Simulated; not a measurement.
# Calculations on Ti₂O

**1. Relaxation**

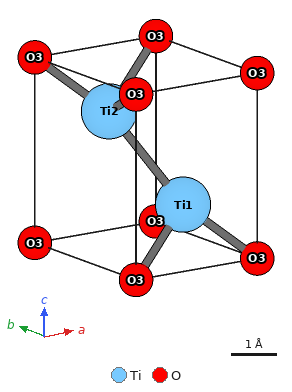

This is the input geometry for a relaxation of a crystal of Ti$_{2}$O (set up in P-3m1). A ball-and-stick model of the cell of the calculation, seen from a free direction.

Case: relaxed at 6 GPa.

All numbers below come from DFT PBEsol, scalar-relativistic, plane waves, PAW.

The input:
```yaml
crystal:
  lattice:
    - [2.9427338192, 0.0, 0.0]
    - [-1.4713669096, 2.548482244, 0.0]
    - [0.0, 0.0, 4.7156920128]
  atoms:
    - { symbol: Ti, position: [0.6666666667, 0.3333333333, 0.2625513616] }
    - { symbol: Ti, position: [0.3333333333, 0.6666666667, 0.7374486384] }
    - { symbol: O, position: [0.0, 0.0, 0.0] }
basis:
  ecutwfc: 420
kpoints:
  mp_grid: { grid: [18, 18, 10] }
hamiltonian:
  xc: pbesol
scf:
  occupations: { method: fermi_dirac, width: 0.15 }
output:
  forces: true
  stress: true
  eigenvalues: true
relax:
  adjacent_minimum: "off"
  f_tol: 0.001
  max_steps: 60
  cell: { stress_tol: 0.02, p_target: 6.0 }
```

Command:
```bash
dft run input.yaml --threads 1 --pin off --max-ram 3072MiB --backend cpu --events-out ev --progress --plain --runs-dir out
```

### What does the optimiser find from here?

After 6 accepted moves (8 points after the start) the energy has risen by 5.5 meV per atom. With the target pressure of 6 GPa, the enthalpy E + pV changes by −2.8 meV per atom. The pressure goes from 2.00 to 6.00 GPa. The SCF was repeated twice at an unchanged geometry on a basis and grid sized afresh for the cell, which shifted the energy by 0.4 meV per atom at most. The atoms keep their places relative to the cell (all moves are under 0.005 Å). The drawn cell changes as follows: a = b 2.943 → 2.923 Å (−0.7 %), c 4.716 → 4.690 Å (−0.5 %); the volume changes by −1.9 %. Some distances before and after: Ti1–Ti2 2.811 → 2.788 Å, Ti1–Ti1 2.943 → 2.923 Å, Ti1–Ti2 (another image) 3.003 → 2.992 Å, Ti1–O3 2.102 → 2.091 Å. The space group stays P-3m1 (No. 164). The run took 2.2 min on 1 thread of Arm Neoverse V2, with other jobs on the host, peak memory 0.51 GiB.

**2. Relaxation**

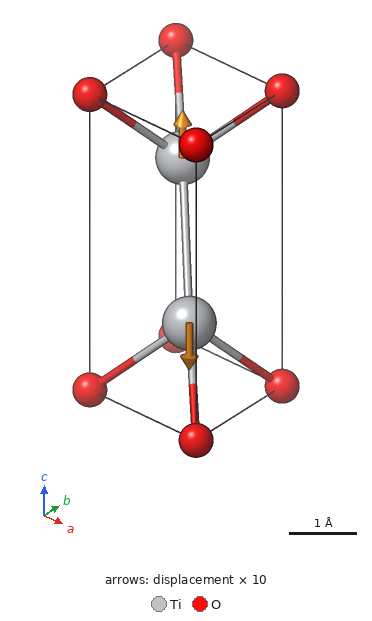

This is a relaxation of crystalline Ti$_{2}$O (set up in P-3m1) (coarse preliminary run). The starting structure is drawn; orange arrows show the displacements (the part carried along by the change of the cell is left out), 10 times their true length.

The picture is a ball-and-stick view of the cell of the calculation, seen from a free direction.

The calculation used an electronic-structure code, DFT PBEsol, scalar-relativistic, plane waves, PAW.

Input
```yaml
crystal:
  lattice:
    - [2.9193980238, 0.0, 0.0]
    - [-1.4596990119, 2.5282728524, 0.0]
    - [0.0, 0.0, 4.713]
  atoms:
    - { symbol: Ti, position: [0.6666666667, 0.3333333333, 0.27874] }
    - { symbol: Ti, position: [0.3333333333, 0.6666666667, 0.72126] }
    - { symbol: O, position: [0.0, 0.0, 0.0] }
basis:
  ecutwfc: 420
kpoints:
  mp_grid: { grid: [6, 6, 4] }
hamiltonian:
  xc: pbesol
scf:
  occupations: { method: gaussian, width: 0.1 }
output:
  forces: true
  stress: true
  eigenvalues: true
relax:
  adjacent_minimum: "off"
  f_tol: 0.05
  max_steps: 80
  cell: { stress_tol: 0.5 }
```

Command:
```bash
dft run input.yaml --threads 1 --pin off --max-ram 2560MiB --backend cpu --events-out ev --progress --plain --runs-dir out
```

Q: Which element moves most?

A: Titanium: up to 0.077 Å, against 0.000 Å for oxygen.

Q: Describe the change and its energy.

A: After 3 accepted moves (4 points after the start) the energy has fallen by 0.103 eV per cell of the calculation. The largest force component goes from 1.3 to 0.0022 eV/Å. Pressure: 4.50 GPa at the start and −0.01 GPa at the end. At 1 point the geometry stayed and the basis and grid were re-selected for the new cell (energy shift of 2.4 meV per cell of the calculation at most each time). The largest moves relative to the cell, 0.077 Å, are those of Ti1 and Ti2. Ti1 goes along −c. O stays in place. The volume changes by +2.6 %, with a = b 2.919 → 2.956 Å (+1.2 %), c 4.713 → 4.716 Å (+0.1 %). Some distances before and after: Ti1–Ti2 2.682 → 2.817 Å, Ti1–Ti2 (another image) 3.122 → 3.006 Å, Ti1–Ti1 2.919 → 2.956 Å, Ti1–O3 2.137 → 2.108 Å. Bond angles that change, for instance: Ti1–O3–Ti1 86.2° → 89.0°, Ti1–O3–Ti2 93.8° → 91.0°. The space group stays P-3m1 (No. 164). The run took 9.4 s on 1 thread of AMD EPYC 7R43 64-Core Processor (Zen 3), on a shared host, peak memory 0.36 GiB.

**3. A change**

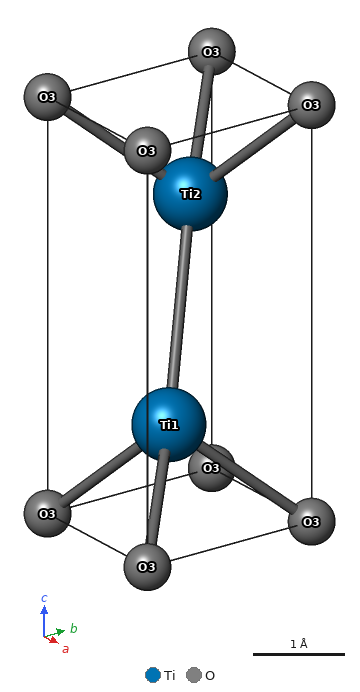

This is solid Ti$_{2}$O (set up in P-3m1). A ball-and-stick model of the cell of the calculation, seen slightly off an axis.

Theory: DFT PBEsol, scalar-relativistic, plane waves, PAW. (plane-wave cutoff 420 eV; k-point mesh 24 × 24 × 12; occupations gaussian; smearing width 0.1 eV; no spin polarisation)

Now this is done to it. Uniaxial strain along c, −1.0 %, is applied. The a and b axes and the atoms are relaxed.

Q: What does the calculation give for the changed structure?

A: The volume changes by −0.4 %, with a = b 2.953 → 2.962 Å (+0.3 %), c 4.724 → 4.676 Å (−1.0 %). The largest moves relative to the cell, 0.005 Å, are those of Ti1 and Ti2. Ti1 goes along −c. O stays in place. Near-neighbour distances before and after: Ti–Ti 2.817 → 2.809 Å, O–Ti 2.109 → 2.103 Å. The space group stays P-3m1 (No. 164). The energy rises by 1.1 meV per atom. Pressure: 0.0 GPa before, 1.0 GPa after. The principal stresses (compression positive) are 3.0 GPa along c and none across it.

**4. Series**

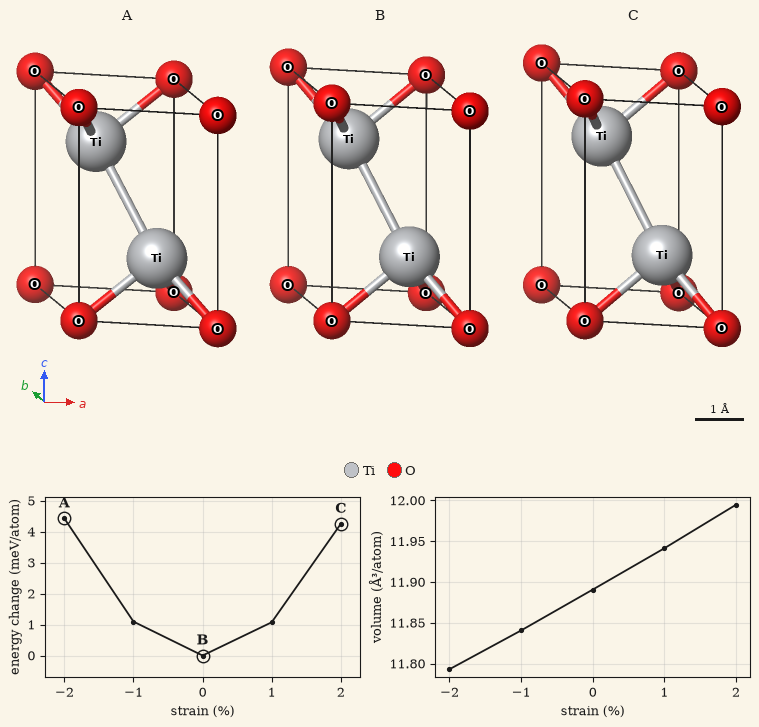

Members of a series of calculations on crystalline Ti₂O (set up in P-3m1), marked on the first curve. A ball-and-stick model of the cell of the calculation, seen slightly off an axis.

Method: DFT PBEsol, scalar-relativistic, plane waves, PAW. (plane-wave cutoff 420 eV; k-point mesh 24 × 24 × 12; occupations gaussian; smearing width 0.1 eV; no spin polarisation)

Question: Which kind of strain is it, and how does the structure respond?

Answer: Uniaxial strain along c; a, b and atoms relaxed. A (strain −2.0 %): energy change 4.4 meV/atom, volume 11.79 Å³ per atom. B (strain 0.0 %): energy change 0.0 meV/atom, volume 11.89 Å³ per atom. C (strain 2.0 %): energy change 4.3 meV/atom, volume 11.99 Å³ per atom. The rest compares A with C. Cell: a = b 2.971 → 2.937 Å (−1.1 %), c 4.629 → 4.818 Å (+4.1 %). Volume +1.7 %. Among the bonded contacts that change: Ti–Ti 2.971 → 2.937 Å, Ti–Ti 2.803 → 2.832 Å, O–Ti 2.097 → 2.121 Å.
